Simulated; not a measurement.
**From Co to Ni**

System: Co (I4/mmm, 1 atom in the cell).
Method of the first run: DFT PBEsol, scalar-relativistic, plane waves, PAW, spin-polarised.
System of the second run: Ni (I4/mmm, 1 atom in the cell).

On the first run: The structure was made by swapping elements on the sites of another compound; it need not be a known phase. On the second run: The structure was made by swapping elements on the sites of another compound; it need not be a known phase. It belongs to a series of runs on one base structure; here: Cu -> Ni on all its sites. Text and figures count atoms from 1; the logs count them from 0 in places.

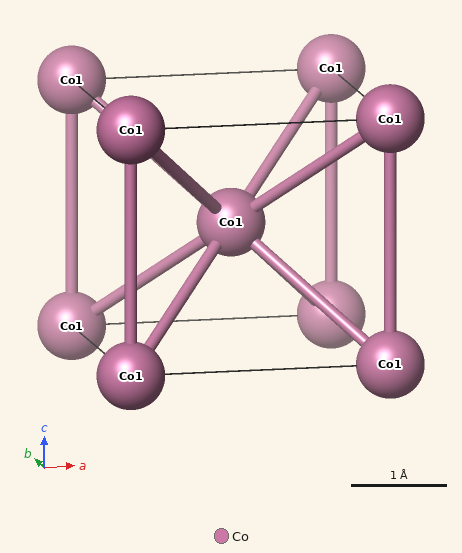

The structure as given in the input (ball-and-stick view of the cell 2 times as large as that of the calculation, set on its symmetry axes, seen slightly off an axis; atoms are numbered from 1 in the order of the input). An atom can appear more than once, as a periodic image.

Input file, the first run:
```yaml
crystal:
  lattice:
    - [-1.400739099, 1.400739099, 1.3182659772]
    - [1.400739099, -1.400739099, 1.3182659772]
    - [1.400739099, 1.400739099, -1.3182659772]
  atoms:
    - { symbol: Co, position: [0.0, 0.0, 0.0], spin: 3.0 }
basis:
  ecutwfc: 420
kpoints:
  mp_grid: { grid: [10, 10, 10] }
hamiltonian:
  xc: pbesol
scf:
  occupations: { method: gaussian, width: 0.1 }
  lower_state_search: "off"
output:
  forces: true
  stress: true
  eigenvalues: true
  populations: true
magnetization:
  spin_polarized: true
```

Command:
```bash
dft run input.yaml --threads 1 --pin off --max-ram 2560MiB --backend cpu --events-out ev --progress --plain --runs-dir out
```

Hardware: 1 thread of Intel Xeon (Granite Rapids), 32 GiB of memory available, shared host.

Output, shortened to warnings, some set-up lines, iterations and results (the first run):
```
Basis set: ecut = 420 eV, 193 PW (Γ), exchange–correlation on 32×32×32 points (8 copies of the dense FFT grid, shifted against one another)
Symmetry: 16 space group operations
k-points: 102 of 1000
Initial density: superposition of atomic densities (chi_scale 0.1, normalization cell)
[...]
SCF iter   1: F=—  HF=-5092.687928 eV  |F-HF|=—  |Δ(HF+E_count)|=         —  Δρ=1.41e-1 (↑1.41e-1 ↓7.59e-2)  dr2=3.96e-1  dr2_m=1.05e0  M=1.940 μB ∫|m|=2.010 μB  β_m=0.30  …
SCF iter   2: F=—  HF=-5092.737950 eV  |F-HF|=—  |Δ(HF+E_count)|=   5.00e-2  Δρ=9.35e-2 (↑7.94e-2 ↓9.35e-2)  dr2=1.54e-2  dr2_m=7.02e-1  M=1.831 μB ∫|m|=1.925 μB  β_m=0.54  …
SCF iter   3: F=—  HF=-5092.909286 eV  |F-HF|=—  |Δ(HF+E_count)|=   1.71e-1  Δρ=6.69e-2 (↑6.69e-2 ↓1.85e-2)  dr2=2.37e-1  dr2_m=1.24e-1  M=1.810 μB ∫|m|=1.911 μB  β_m=0.60  …
SCF iter   4: F=—  HF=-5092.881923 eV  |F-HF|=—  |Δ(HF+E_count)|=   2.74e-2  Δρ=7.45e-3 (↑7.45e-3 ↓3.81e-3)  dr2=5.66e-3  dr2_m=8.70e-4  M=1.734 μB ∫|m|=1.846 μB  β_m=0.66  …
SCF iter   5: F=—  HF=-5092.881451 eV  |F-HF|=—  |Δ(HF+E_count)|=   4.71e-4  Δρ=1.32e-3 (↑4.17e-4 ↓1.32e-3)  dr2=3.85e-5  dr2_m=5.99e-5  M=1.752 μB ∫|m|=1.857 μB  β_m=0.75  …
SCF iter   6: F=—  HF=-5092.881488 eV  |F-HF|=—  |Δ(HF+E_count)|=   3.70e-5  Δρ=3.39e-4 (↑2.17e-4 ↓3.39e-4)  dr2=3.29e-6  dr2_m=5.26e-6  M=1.752 μB ∫|m|=1.856 μB  β_m=0.79  …
SCF iter   7: F=—  HF=-5092.881494 eV  |F-HF|=—  |Δ(HF+E_count)|=   5.83e-6  Δρ=9.16e-5 (↑9.16e-5 ↓9.04e-5)  dr2=2.76e-7  dr2_m=5.77e-7  M=1.752 μB ∫|m|=1.856 μB  β_m=0.89  …
SCF iter   8: F=-5092.881495 eV  HF=-5092.881495 eV  |F-HF|=4.76e-9  |Δ(HF+E_count)|=   5.69e-7  Δρ=1.05e-5 (↑9.04e-6 ↓1.05e-5)  dr2=4.56e-9  dr2_m=5.50e-9  M=1.752 μB …
SCF 1 converged in 8 iterations: F = -5092.881495 eV  dr2 = 4.56e-9
SCF converged after 8 iterations
Magnetization: 1.7520 μB (9.3760 up, 7.6240 down)
Absolute magnetization: 1.8560 μB (∫|ρ↑−ρ↓|, with the PAW one-centre terms)
Spin contamination: 0.0213 ħ² per cell (⟨S²⟩ above its minimum at these occupations)
Per-site moments (μB) at R_I (Å): [(1.7982762938474302, 0.9815389812819261)]
Free energy (F): -5092.881495 eV
Harris-Foulkes:  -5092.881495 eV  (|F-HF|=4.76e-9)
Internal energy: -5092.874933 eV  (E = F + TS)
E sigma→0 (E₀):  -5092.878214 eV
Entropy (-TS):   -0.006562 eV (-6.562 meV/atom)
Fermi energy:    19.934018 eV
--- Per-component energies (eV) ---
  E_band       = -228.221231
  E_kinetic    = 454.818010
  E_local      = -2763.109927  (includes V_loc(G=0)·N_el)
  E_nonlocal   = 455.924051
  E_hartree    = 1158.193498
  E_xc         = -158.226252
  E_vxc        = -205.145465  (∫ρ·V_xc dr)
  E_paw        = -1482.703169  (= ΣΔE_a)
  E_vpaw       = -487.098803  (= ΣTr[D̂ρ^β])
  E_aug_tail   = 0.000052  (compensation charges beyond the density's cutoff)
  E_ewald      = -2757.959616
  E_core_change = 0.188419  (= ΣΔE_core)
  E_smearing   = -0.006562  (= −TS)
  E_closure    = 0.000000  (closes the sum)
  Σ components = -5092.881495   (vs F -5092.881495, Δ=0.00e0)
--- Forces (eV/Å), atoms counted from 1 ---
  atom   1  Co    -0.00000000     0.00000000     0.00000000
  max |Σ_I F_I| component: 4.93e-32 eV/Å
--- Stress (GPa, compression-positive) ---
        7.755501      -0.000000      -0.000000
       -0.000000       7.755501       0.000000
        0.000000       0.000000       4.384210
  P = ⅓ Tr σ = 6.6317 GPa (66.317 kbar)
--- Löwdin populations: 1 site ---
  site symbol       q [e]    m [muB]
     0     Co     16.7659     1.8059
  spilling = 0.013773 (of n_electrons = 17.000000)
```

For the second run the input was changed thus:
```diff
-    - [-1.400739099, 1.400739099, 1.3182659772]
-    - [1.400739099, -1.400739099, 1.3182659772]
-    - [1.400739099, 1.400739099, -1.3182659772]
+    - [-1.3858770668, 1.3858770668, 1.3042789961]
+    - [1.3858770668, -1.3858770668, 1.3042789961]
+    - [1.3858770668, 1.3858770668, -1.3042789961]
-    - { symbol: Co, position: [0.0, 0.0, 0.0], spin: 3.0 }
+    - { symbol: Ni, position: [0.0, 0.0, 0.0], spin: 2.0 }
```

How does the second run compare with the first run?

The total energies belong to different systems, so their difference says nothing on which is more stable or more accurate. The net moment of the cell goes from 1.75 to 0.39 μB. The pressure goes from 6.63 to 10.01 GPa. The volume per atom goes from 10.35 to 10.02 Å³. The SCF takes 13 iterations against 8.

Output, shortened to warnings, some set-up lines, iterations and results (the second run):
```
Basis set: ecut = 420 eV, 193 PW (Γ), exchange–correlation on 32×32×32 points (8 copies of the dense FFT grid, shifted against one another)
Symmetry: 16 space group operations
k-points: 102 of 1000
Initial density: superposition of atomic densities (chi_scale 0.1, normalization cell)
[...]
SCF iter   1: F=—  HF=-5804.549926 eV  |F-HF|=—  |Δ(HF+E_count)|=         —  Δρ=1.49e-1 (↑1.49e-1 ↓1.36e-1)  dr2=2.93e-2  dr2_m=1.85e0  M=0.850 μB ∫|m|=0.950 μB  β_m=0.30  …
SCF iter   2: F=—  HF=-5804.676786 eV  |F-HF|=—  |Δ(HF+E_count)|=   1.27e-1  Δρ=1.15e-1 (↑9.87e-2 ↓1.15e-1)  dr2=1.55e-2  dr2_m=1.05e0  M=0.815 μB ∫|m|=0.903 μB  β_m=0.65  …
SCF iter   3: F=—  HF=-5805.250313 eV  |F-HF|=—  |Δ(HF+E_count)|=   5.74e-1  Δρ=1.04e-1 (↑1.04e-1 ↓7.47e-2)  dr2=1.67e0  dr2_m=2.19e-2  M=0.693 μB ∫|m|=0.763 μB  β_m=0.45  …
SCF iter   4: F=—  HF=-5804.856279 eV  |F-HF|=—  |Δ(HF+E_count)|=   3.94e-1  Δρ=1.47e-2 (↑9.62e-3 ↓1.47e-2)  dr2=2.15e-3  dr2_m=1.30e-2  M=0.617 μB ∫|m|=0.694 μB  β_m=0.73  …
SCF iter   5: F=—  HF=-5804.858616 eV  |F-HF|=—  |Δ(HF+E_count)|=   2.34e-3  Δρ=6.59e-3 (↑5.85e-3 ↓6.59e-3)  dr2=6.58e-5  dr2_m=3.50e-3  M=0.563 μB ∫|m|=0.631 μB  β_m=0.86  …
SCF iter   6: F=—  HF=-5804.860103 eV  |F-HF|=—  |Δ(HF+E_count)|=   1.49e-3  Δρ=5.71e-3 (↑5.71e-3 ↓2.13e-3)  dr2=7.76e-4  dr2_m=1.35e-3  M=0.516 μB ∫|m|=0.576 μB  β_m=0.93  …
SCF iter   7: F=—  HF=-5804.860686 eV  |F-HF|=—  |Δ(HF+E_count)|=   5.82e-4  Δρ=2.49e-3 (↑2.49e-3 ↓2.13e-3)  dr2=2.88e-5  dr2_m=4.67e-4  M=0.462 μB ∫|m|=0.515 μB  β_m=0.97  …
SCF iter   8: F=—  HF=-5804.860905 eV  |F-HF|=—  |Δ(HF+E_count)|=   2.19e-4  Δρ=1.86e-3 (↑1.86e-3 ↓1.83e-3)  dr2=4.12e-6  dr2_m=3.07e-4  M=0.437 μB ∫|m|=0.489 μB  β_m=0.80  …
SCF iter   9: F=—  HF=-5804.861125 eV  |F-HF|=—  |Δ(HF+E_count)|=   2.21e-4  Δρ=4.91e-4 (↑2.32e-4 ↓4.91e-4)  dr2=5.50e-6  dr2_m=1.08e-5  M=0.384 μB ∫|m|=0.430 μB  β_m=0.88  …
SCF iter  10: F=—  HF=-5804.861094 eV  |F-HF|=—  |Δ(HF+E_count)|=   3.15e-5  Δρ=9.15e-4 (↑9.15e-4 ↓8.36e-4)  dr2=5.83e-7  dr2_m=6.99e-5  M=0.368 μB ∫|m|=0.412 μB  β_m=0.88  …
SCF iter  11: F=—  HF=-5804.861130 eV  |F-HF|=—  |Δ(HF+E_count)|=   3.64e-5  Δρ=1.95e-4 (↑1.30e-4 ↓1.95e-4)  dr2=3.32e-7  dr2_m=2.39e-6  M=0.390 μB ∫|m|=0.437 μB  β_m=0.76  …
SCF iter  12: F=-5804.861131 eV  HF=-5804.861131 eV  |F-HF|=5.82e-9  |Δ(HF+E_count)|=   1.04e-6  Δρ=2.78e-5 (↑2.09e-5 ↓2.78e-5)  dr2=4.29e-9  dr2_m=5.40e-8  M=0.387 μB …
SCF iter  13: F=-5804.861131 eV  HF=-5804.861131 eV  |F-HF|=2.05e-10  |Δ(HF+E_count)|=   2.55e-8  Δρ=3.78e-6 (↑3.78e-6 ↓3.20e-6)  dr2=3.44e-11  dr2_m=1.10e-9  M=0.387 μB …
SCF 1 converged in 13 iterations: F = -5804.861131 eV  dr2 = 3.44e-11
SCF converged after 13 iterations
Magnetization: 0.3868 μB (9.1934 up, 8.8066 down)
Absolute magnetization: 0.4337 μB (∫|ρ↑−ρ↓|, with the PAW one-centre terms)
Spin contamination: 0.0025 ħ² per cell (⟨S²⟩ above its minimum at these occupations)
Per-site moments (μB) at R_I (Å): [(0.4080808308863977, 0.9711247193158795)]
Free energy (F): -5804.861131 eV
Harris-Foulkes:  -5804.861131 eV  (|F-HF|=2.05e-10)
Internal energy: -5804.853357 eV  (E = F + TS)
E sigma→0 (E₀):  -5804.857244 eV
Entropy (-TS):   -0.007774 eV (-7.774 meV/atom)
Fermi energy:    19.791235 eV
--- Per-component energies (eV) ---
  E_band       = -253.019896
  E_kinetic    = 284.413666
  E_local      = -3301.226798  (includes V_loc(G=0)·N_el)
  E_nonlocal   = 636.569341
  E_hartree    = 1380.198658
  E_xc         = -85.225400
  E_vxc        = -110.323473  (∫ρ·V_xc dr)
  E_paw        = -1594.654045  (= ΣΔE_a)
  E_vpaw       = -522.850822  (= ΣTr[D̂ρ^β])
  E_aug_tail   = 0.000515  (compensation charges beyond the density's cutoff)
  E_ewald      = -3125.126584
  E_core_change = 0.197289  (= ΣΔE_core)
  E_smearing   = -0.007774  (= −TS)
  E_closure    = 0.000000  (closes the sum)
  Σ components = -5804.861131   (vs F -5804.861131, Δ=0.00e0)
--- Forces (eV/Å), atoms counted from 1 ---
  atom   1  Ni    -0.00000000    -0.00000000     0.00000000
  max |Σ_I F_I| component: 3.08e-32 eV/Å
--- Stress (GPa, compression-positive) ---
       11.328816      -0.000000      -0.000000
       -0.000000      11.328816      -0.000000
        0.000000       0.000000       7.368574
  P = ⅓ Tr σ = 10.0087 GPa (100.087 kbar)
--- Löwdin populations: 1 site ---
  site symbol       q [e]    m [muB]
     0     Ni     17.7771     0.4021
  spilling = 0.012381 (of n_electrons = 18.000000)
```

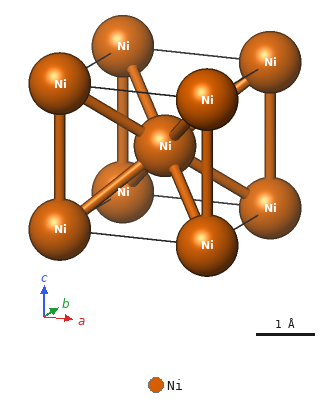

The input structure of the second run (ball-and-stick view of the cell 2 times as large as that of the calculation, set on its symmetry axes, seen slightly off an axis). An atom can appear more than once, as a periodic image.

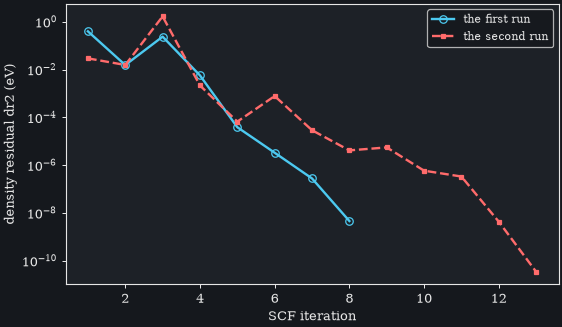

Convergence of the two runs: density residual dr2 against the SCF iteration. The first run takes 8 iterations in all, and the second run takes 13.

The two runs side by side:

| quantity | the first run | the second run |
| --- | --- | --- |
| outcome | converged | converged |
| free energy per atom (eV) | −5092.8815 | −5804.8611 |
| energy per atom, smearing taken to zero (eV) | −5092.8782 | −5804.8572 |
| gap on the mesh (eV) | 0.00 | 0.00 |
| net moment of the cell (μB) | 1.75 | 0.39 |
| absolute moment of the cell (μB) | 1.86 | 0.43 |
| pressure (GPa) | 6.63 | 10.01 |
| volume per atom (Å³) | 10.35 | 10.02 |
| largest force (eV/Å) | 0.000 | 0.000 |
| SCF iterations | 8 | 13 |
| irreducible k-points | 102 | 102 |
| plane waves at Γ | 193 | 193 |
| wall time (shared host) | 1.4 s | 1.9 s |

For the first run: The cell is under a pressure of 6.6 GPa at this level, so it is not at its volume of zero pressure. For the second run: The cell is under a pressure of 10.0 GPa at this level, so it is not at its volume of zero pressure.
